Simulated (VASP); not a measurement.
**Optical-spectrum calculation, with input and output: IrW (part 1 of 4)**

System: IrW (Pmma, 4 atoms in the cell).
Method: Kohn-Sham DFT of a periodic cell, PBE, spin-orbit coupling, VASP PAW PBE potentials, minimal, no spin polarisation (VASP 6.6.1).

The structure derives from an entry of the Crystallography Open Database.

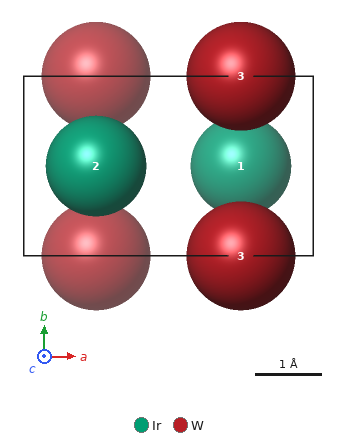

*The input geometry (spheres-only view of the cell of the calculation, along the c axis; atoms are numbered from 1 in the order of the input).*

INCAR
```
SYSTEM = IrW
  ALGO = Normal
  CSHIFT = 0.1
  EDIFF = 1E-6
  ENCUT = 500
  GGA = PE
  GGA_COMPAT = .FALSE.
  ISIF = 2
  ISMEAR = 0
  LASPH = .TRUE.
  LCHARG = .FALSE.
  LMAXMIX = 4
  LOPTICS = .TRUE.
  LORBIT = 11
  LREAL = .FALSE.
  LSORBIT = .TRUE.
  LWAVE = .FALSE.
  MAGMOM = 0 0 0 0 0 0 0 0 0 0 0 0
  NBANDS = 126
  NEDOS = 1000
  NELM = 80
  PREC = Accurate
  SIGMA = 0.05
```

KPOINTS
```
k-points
0
G
  5 7 5
  0 0 0
```

POSCAR
```
IrW
1.0
    4.4520000000      0.0000000000      0.0000000000
    0.0000000000      2.7600000000      0.0000000000
    0.0000000000      0.0000000000      4.8110000000
Ir W
2 2
Direct
    0.7500000000      0.5000000000      0.3330000000
    0.2500000000      0.5000000000      0.6670000000
    0.7500000000      0.0000000000      0.8330000000
    0.2500000000      0.0000000000      0.1670000000
```

Hardware: 1 thread of AMD EPYC (Zen 3), 64 GiB of memory available, shared host.

Command:
```bash
cat potpaw_PBE.64/Ir/POTCAR potpaw_PBE.64/W/POTCAR > POTCAR
mpirun -np 1 vasp_ncl > vasp.out
```

OSZICAR
```
N       E                     dE             d eps       ncg     rms          rms(c)
DAV:   1     0.245473409638E+03    0.24547E+03   -0.96172E+03  9072   0.442E+02
DAV:   2    -0.264697204594E+02   -0.27194E+03   -0.22041E+03  9216   0.161E+02
DAV:   3    -0.482990048862E+02   -0.21829E+02   -0.19677E+02 10838   0.490E+01
DAV:   4    -0.487243797174E+02   -0.42537E+00   -0.42361E+00 11912   0.676E+00
DAV:   5    -0.487308358816E+02   -0.64562E-02   -0.64492E-02 12304   0.674E-01    0.370E+01
DAV:   6    -0.469019036460E+02    0.18289E+01   -0.10882E+00 13552   0.782E+00    0.190E+01
DAV:   7    -0.467523520255E+02    0.14955E+00   -0.98256E-01 14328   0.643E+00    0.102E+01
DAV:   8    -0.461189568746E+02    0.63340E+00   -0.73706E-01 13728   0.565E+00    0.210E+00
DAV:   9    -0.461130795685E+02    0.58773E-02   -0.65048E-02 12712   0.105E+00    0.565E-01
DAV:  10    -0.461081583079E+02    0.49213E-02   -0.27681E-03 12872   0.261E-01    0.373E-01
DAV:  11    -0.461072144907E+02    0.94382E-03   -0.43450E-04 12176   0.719E-02    0.124E-01
DAV:  12    -0.461072266430E+02   -0.12152E-04   -0.68716E-05 13264   0.416E-02    0.379E-02
DAV:  13    -0.461072180947E+02    0.85483E-05   -0.37021E-06 12394   0.891E-03    0.233E-02
DAV:  14    -0.461072214475E+02   -0.33528E-05   -0.14924E-06 12216   0.484E-03    0.191E-03
DAV:  15    -0.461072214792E+02   -0.31644E-07   -0.39106E-08  7762   0.757E-04
   1 F= -.46107221E+02 E0= -.46105454E+02  d E =-.353536E-02  mag=     0.0000    -0.0000    -0.0000
 imaginary and real dielectric function
```

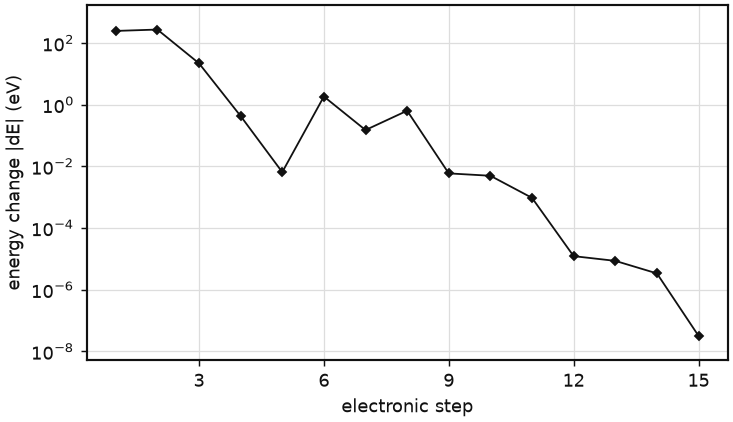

*Convergence of the self-consistent field: energy change |dE| against the electronic step.*

It takes 15 electronic steps. The density is held fixed in the first few steps, and dE rises again when its update begins.

Parts of OUTCAR
```
SYSTEM = IrW
   EDIFF = 1E-6
   ENCUT = 500
   GGA = PE
   ISIF = 2
   ISMEAR = 0
   LASPH = .TRUE.
   LORBIT = 11
   LREAL = .FALSE.
   LSORBIT = .TRUE.
   NELM = 80
   PREC = Accurate

 ion  position               nearest neighbor table
   1  0.750  0.500  0.333-   4 2.74   4 2.74   4 2.74   4 2.74   2 2.75   2 2.75   3 2.77   3 2.77
                             3 2.77   3 2.77
   2  0.250  0.500  0.667-   3 2.74   3 2.74   3 2.74   3 2.74   1 2.75   1 2.75   4 2.77   4 2.77
                             4 2.77   4 2.77
   3  0.750  0.000  0.833-   2 2.74   2 2.74   2 2.74   2 2.74   4 2.75   4 2.75   1 2.77   1 2.77
                             1 2.77   1 2.77
   4  0.250  0.000  0.167-   1 2.74   1 2.74   1 2.74   1 2.74   3 2.75   3 2.75   2 2.77   2 2.77
                             2 2.77   2 2.77

  LATTYP: Found a simple orthorhombic cell.
 ALAT       =     2.7600000000
 B/A-ratio  =     1.6130434783
 C/A-ratio  =     1.7431159420

  Lattice vectors:

 A1 = (   0.0000000000,  -2.7600000000,   0.0000000000)
 A2 = (   4.4520000000,   0.0000000000,   0.0000000000)
 A3 = (   0.0000000000,   0.0000000000,   4.8110000000)

Analysis of symmetry for initial positions (statically):
=====================================================================
 Subroutine PRICEL returns:
 Original cell was already a primitive cell.

 Routine SETGRP: Setting up the symmetry group for a
 simple orthorhombic supercell.

 Subroutine GETGRP returns: Found  8 space group operations
 (whereof  4 operations were pure point group operations)
 out of a pool of  8 trial point group operations.

The static configuration has the point symmetry C_2h.
 The point group associated with its full space group is D_2h.

Analysis of symmetry for dynamics (positions and initial velocities):
=====================================================================
 Subroutine PRICEL returns:
 Original cell was already a primitive cell.

 Routine SETGRP: Setting up the symmetry group for a
 simple orthorhombic supercell.

 Subroutine GETGRP returns: Found  8 space group operations
 (whereof  4 operations were pure point group operations)
 out of a pool of  8 trial point group operations.

The dynamic configuration has the point symmetry C_2h.
 The point group associated with its full space group is D_2h.

Analysis of structural, dynamic, and magnetic symmetry:
=====================================================================
 Subroutine PRICEL returns:
 Original cell was already a primitive cell.

 Routine SETGRP: Setting up the symmetry group for a
 simple orthorhombic supercell.

 Subroutine GETGRP returns: Found  8 space group operations
 (whereof  4 operations were pure point group operations)
 out of a pool of  8 trial point group operations.

The overall configuration has the point symmetry C_2h.
 The point group associated with its full space group is D_2h.

 Subroutine INISYM returns: Found  8 space group operations
 (whereof  4 operations are pure point group operations),
 and found     1 'primitive' translations

----------------------------------------------------------------------------------------

                                     Primitive cell

  volume of cell :      59.1153

  direct lattice vectors                    reciprocal lattice vectors
     4.452000000  0.000000000  0.000000000     0.224618149  0.000000000  0.000000000
     0.000000000  2.760000000  0.000000000     0.000000000  0.362318841  0.000000000
     0.000000000  0.000000000  4.811000000     0.000000000  0.000000000  0.207856994

  length of vectors
     4.452000000  2.760000000  4.811000000     0.224618149  0.362318841  0.207856994

  position of ions in fractional coordinates (direct lattice)
     0.750000000  0.500000000  0.333000000
     0.250000000  0.500000000  0.667000000
     0.750000000  0.000000000  0.833000000
     0.250000000  0.000000000  0.167000000

  ion indices of the primitive-cell ions
   primitive index   ion index
                 1           1
                 2           2
                 3           3
                 4           4

----------------------------------------------------------------------------------------

 KPOINTS: k-points

Automatic generation of k-mesh.
 Grid dimensions read from file:
 generate k-points for:    5    7    5

 Generating k-lattice:

  Cartesian coordinates                     Fractional coordinates (reciprocal lattice)
     0.044923630  0.000000000  0.000000000     0.200000000  0.000000000  0.000000000
     0.000000000  0.051759834  0.000000000     0.000000000  0.142857143  0.000000000
     0.000000000  0.000000000  0.041571399     0.000000000  0.000000000  0.200000000

  Length of vectors
     0.044923630  0.051759834  0.041571399

  Shift w.r.t. Gamma in fractional coordinates (k-lattice)
     0.000000000  0.000000000  0.000000000

 Subroutine IBZKPT returns following result:
 ===========================================

 Found     36 irreducible k-points:

 Following reciprocal coordinates:
            Coordinates               Weight
  0.000000  0.000000  0.000000      1.000000
  0.200000  0.000000  0.000000      2.000000
  0.400000  0.000000  0.000000      2.000000
  0.000000  0.142857  0.000000      2.000000
  0.200000  0.142857  0.000000      4.000000
  0.400000  0.142857  0.000000      4.000000
  0.000000  0.285714  0.000000      2.000000
  0.200000  0.285714  0.000000      4.000000
  0.400000  0.285714  0.000000      4.000000
  0.000000  0.428571  0.000000      2.000000
  0.200000  0.428571  0.000000      4.000000
  0.400000  0.428571  0.000000      4.000000
  0.000000  0.000000  0.200000      2.000000
  0.200000  0.000000  0.200000      4.000000
  0.400000  0.000000  0.200000      4.000000
  0.000000  0.142857  0.200000      4.000000
  0.200000  0.142857  0.200000      8.000000
  0.400000  0.142857  0.200000      8.000000
  0.000000  0.285714  0.200000      4.000000
  0.200000  0.285714  0.200000      8.000000
  0.400000  0.285714  0.200000      8.000000
  0.000000  0.428571  0.200000      4.000000
  0.200000  0.428571  0.200000      8.000000
  0.400000  0.428571  0.200000      8.000000
 [... further k-points ...]
   k-points           NKPTS =     36   k-points in BZ     NKDIM =     36   number of bands    NBANDS=    126
   number of dos      NEDOS =   1000   number of ions     NIONS =      4
   total plane-waves  NPLWV =  23040
   dimension x,y,z NGX =    32 NGY =   20 NGZ =   36
   dimension x,y,z NGXF=    64 NGYF=   40 NGZF=   72
   ions per type =               2   2
   NGX,Y,Z   is equivalent  to a cutoff of  11.95, 12.05, 12.44 a.u.
   NGXF,Y,Z  is equivalent  to a cutoff of  23.90, 24.09, 24.88 a.u.
 SYSTEM =  IrW
   PREC   = accura    normal or accurate (medium, high low for compatibility)
   ISTART =      0    job   : 0-new  1-cont  2-samecut
   ICHARG =      2    charge: 1-file 2-atom 10-const
   ISPIN  =      1    spin polarized calculation?
   LNONCOLLINEAR =      T non collinear calculations
   LSORBIT =      T    spin-orbit coupling
   LASPH  =      T    aspherical Exc in radial PAW
   ENCUT  =  500.0 eV  36.75 Ry    6.06 a.u.   8.12  5.03  8.77*2*pi/ulx,y,z
   NELM   =     80;   NELMIN=  2; NELMDL= -5     # of ELM steps
   EDIFF  = 0.1E-05   stopping-criterion for ELM
   LREAL  =      F    real-space projection
   EDIFFG = 0.1E-04   stopping-criterion for IOM
   NSW    =      0    number of steps for IOM
   IBRION =     -1    ionic relax: 0-MD 1-quasi-New 2-CG
   NFREE  =      0    steps in history (QN), initial steepest desc. (CG)
   ISIF   =      2    stress and relaxation
   ISYM   =      2    0-nonsym 1-usesym 2-fastsym
   POTIM  = 0.5000    time-step for ionic-motion
   TEBEG  =    0.0;   TEEND  =   0.0 temperature during run
   PSTRESS=    0.0 pullay stress
   NELECT =      30.0000    total number of electrons
   NUPDOWN=      -1.0000    fix difference up-down
   EMIN   =  10.00;   EMAX   =-10.00  energy-range for DOS
   EFERMI =   0.00;   METHOD = LEGACY
   ISMEAR =     0;   SIGMA  =   0.05  broadening in eV -4-tet -1-fermi 0-gaus
   EFERMI_NEDOS =   21; number of points for ismear=-14 and -15
   IALGO  =     38    algorithm
   IMIX   =      4    mixing-type and parameters
     AMIX     =   0.40;   BMIX     =  1.00
     AMIX_MAG =   1.60;   BMIX_MAG =  1.00
  volume/ion in A,a.u.               =      14.78        99.73
  Fermi-wavevector in a.u.,A,eV,Ry     =   1.305816  2.467635 23.200055  1.705156
  Thomas-Fermi vector in A             =   2.436660
   LORBIT       =     11    0 simple, 1 ext, 2 COOP (PROOUT), +10 PAW based schemes
   GGA     = PE    functional components
   LHFCALC =     F    Hartree Fock is set to
   AEXX    =    0.0000 exact exchange contribution
   IVDW    =     0    specifies the selected vdW correction
   LEPSILON=     F    determine dielectric tensor
   LRPA    =     F    only Hartree local field effects (RPA)
 Gauss-broadening in eV      SIGMA  =   0.05
  energy-cutoff  :      500.00
  volume of cell :       59.12
 maximum number of plane-waves:      3032
   NGX = 17   NGY = 11   NGZ = 17

 number of electron      30.0000000 magnetization       0.0000000      0.0000000      0.0000000

 number of electron      30.0000003 magnetization      -0.0000000     -0.0000000      0.0000000

 number of electron      30.0000003 magnetization       0.0000000      0.0000000     -0.0000000

 Free energy of the ion-electron system (eV)
  ---------------------------------------------------
  ext. energy  EPLUGINS =         0.00000000
  ---------------------------------------------------
  free energy    TOTEN  =       -46.10722148 eV

  energy without entropy =      -46.10368612  energy(sigma->0) =      -46.10545380

 E-fermi :   8.7850     XC(G=0): -13.6207     alpha+bet :-15.3557

 val. band max:        8.7760927400   @ k =   0.0000   0.2857   0.2000
 cond. band min:       8.8077410001   @ k =   0.4000   0.0000   0.2000
 fundamental gap:      0.0316482601
 Fermi energy:         8.7850124220

 k-point     1 :       0.0000    0.0000    0.0000
  band No.  band energies     occupation
      1      -1.2282      1.00000
      2      -1.2282      1.00000
      3       1.8456      1.00000
      4       1.8456      1.00000
      5       2.4071      1.00000
      6       2.4071      1.00000
      7       2.5914      1.00000
      8       2.5914      1.00000
      9       3.0939      1.00000
     10       3.0939      1.00000
     11       5.7302      1.00000
     12       5.7302      1.00000
     13       5.8743      1.00000
     14       5.8743      1.00000
     15       6.0935      1.00000
     16       6.0935      1.00000
     17       6.7283      1.00000
     18       6.7283      1.00000
     19       6.7301      1.00000
     20       6.7301      1.00000
     21       6.7560      1.00000
     22       6.7560      1.00000
     23       7.2367      1.00000
     24       7.2367      1.00000
     25       7.6894      1.00000
     26       7.6894      1.00000
     27       7.9222      1.00000
     28       7.9222      1.00000
     29       7.9691      1.00000
     30       7.9691      1.00000
     31       8.6363      0.99999
     32       8.6363      0.99999
     33       9.1400      0.00000
     34       9.1400      0.00000
     35      11.5435      0.00000
     36      11.5435      0.00000
     37      12.0654      0.00000
     38      12.0654      0.00000
     39      12.3956      0.00000
     40      12.3956      0.00000
     41      12.8227      0.00000
     42      12.8227      0.00000

 k-point     2 :       0.2000    0.0000    0.0000
  band No.  band energies     occupation
      1      -0.7763      1.00000
      2      -0.7763      1.00000
      3       1.8178      1.00000
      4       1.8178      1.00000
      5       2.0876      1.00000
      6       2.0876      1.00000
      7       2.5488      1.00000
      8       2.5488      1.00000
      9       3.9063      1.00000
     10       3.9063      1.00000
     11       4.6196      1.00000
     12       4.6196      1.00000
     13       5.8740      1.00000
     14       5.8740      1.00000
     15       6.1901      1.00000
     16       6.1901      1.00000
     17       6.3349      1.00000
     18       6.3349      1.00000
     19       6.6833      1.00000
     20       6.6833      1.00000
     21       6.7792      1.00000
     22       6.7792      1.00000
     23       7.3577      1.00000
     24       7.3577      1.00000
     25       7.4962      1.00000
     26       7.4962      1.00000
     27       8.1794      1.00000
     28       8.1794      1.00000
     29       8.2490      1.00000
     30       8.2490      1.00000
     31       8.8158      0.19188
     32       8.8158      0.19188
     33       9.1805      0.00000
     34       9.1805      0.00000
     35      11.4560      0.00000
     36      11.4560      0.00000
     37      11.8893      0.00000
     38      11.8893      0.00000
     39      12.3321      0.00000
     40      12.3321      0.00000
     41      12.4771      0.00000
     42      12.4771      0.00000
```

Timing: the VASP run behind this (4 atoms in its input) took 6.5 min (wall time) on one MPI rank of AMD EPYC 7R13 (Zen 3). The machine was shared with other jobs.
